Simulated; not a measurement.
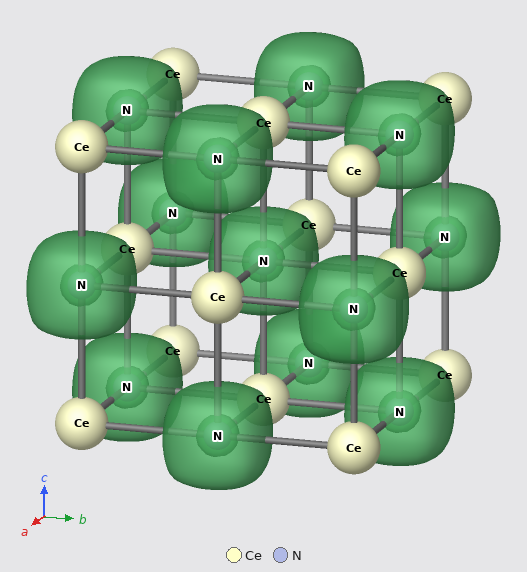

The picture shows: CeN. Isosurface of the electron localisation function at 0.6 (green), seen slightly off an axis. Only the valence region is drawn (cores and ρ < 0.01 e/Å³ removed). Sticks mark near contacts.

Space group Fm-3m; computed pressure about 4 GPa in this cell; the SCF solution may not be the lowest one; no Hubbard U on the f states and no spin–orbit coupling; spin-polarised.

Method: Kohn-Sham DFT of a periodic cell, PBE, built-in PAW.

In a PAW calculation such maps are meaningful between the atoms, not at the nuclei.

What do the ELF domains correspond to?

The surface consists of four regions wrapped around N (the valence shell of each), counted in one cell of 8 atoms. Any copies at cell faces, edges or corners count once. Along the contacts the grid gives the following. Ce–N (2.51 Å): the ELF peaks at about 0.80 in the valence shell of N, 0.7 Å from its nucleus, and drops to about 0.20 between the two atoms; no localised pair shows between them.

A run of the PBE single point behind this (2 atoms in its input) took 5.1 s of wall time on one thread of Intel Xeon at 2.3 GHz, with a peak memory of 0.41 GiB. The host was shared, so the time is rough. The program was a development build.
